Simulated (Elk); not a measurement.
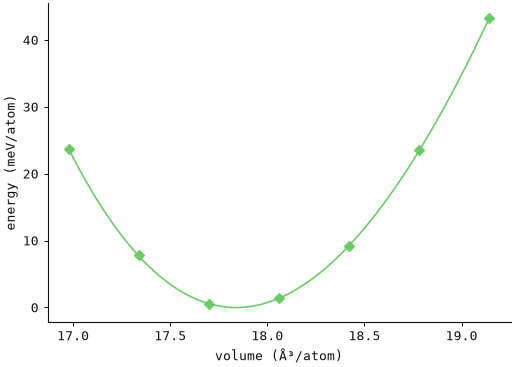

Method: all-electron LAPW DFT, no spin polarisation; energies at scaled volumes of the given cell, shape and fractions fixed, counted from the fit's minimum, third-order Birch-Murnaghan fit (Elk 11.2.3 (patched build)). Level: WC.

| setting | value |
| --- | --- |
| k mesh | 8×8×8 |
| occupations | Fermi–Dirac |
| smearing width | 0.05 eV |
| potentials | APW+lo converged |
| program settings | rgkmax 10 |

Cell as given: a = 3.306 Å, b = 3.306 Å, c = 3.306 Å, α = 90.00°, β = 90.00°, γ = 90.00°; 2 atoms.

**Figure.** Energy against volume for HfPd, space group Pm-3m (No. 221).

A third-order Birch–Murnaghan fit gives V0 = 17.84 Å³/atom, B0 = 166 GPa and B′ = 4.6. The energy is 23.77 meV/atom at volume 16.98 Å³/atom and 43.31 meV/atom at 19.14 Å³/atom; the lowest computed point is at volume 17.70 Å³/atom (0.56 meV/atom), and no other minimum shows.

Input file:
```
tasks
  0

xctype
  26

rgkmax
  10.0

gmaxvr
  20.0

lmaxapw
  10

lmaxo
  8

nrmtscf
  1.5

nxlo
  2

lorbcnd
  .true.

nempty
  8

epspot
  1e-06

epsengy
  1e-05

maxscl
  120

stype
  3

swidth
  0.001837466

tforce
  .true.

sppath
  './'

avec
  6.24664921673 0.00000000000 0.00000000000
  0.00000000000 6.24664921673 0.00000000000
  0.00000000000 0.00000000000 6.24664921673

atoms
  2
  'Hf.in'
  1
  0.0000000000 0.0000000000 0.0000000000   0.000 0.000 0.000
  'Pd.in'
  1
  0.5000000000 0.5000000000 0.5000000000   0.000 0.000 0.000

ngridk
  8 8 8
```

Launched with:
```bash
OMP_NUM_THREADS=4 elk
```

Run time: the WC equation of state behind this (2 atoms in its input) took 5.8 min of wall time on 4 threads of Intel Xeon at 2.5 GHz (Skylake/Cascade Lake). The host was shared with other jobs, which can slow a run.
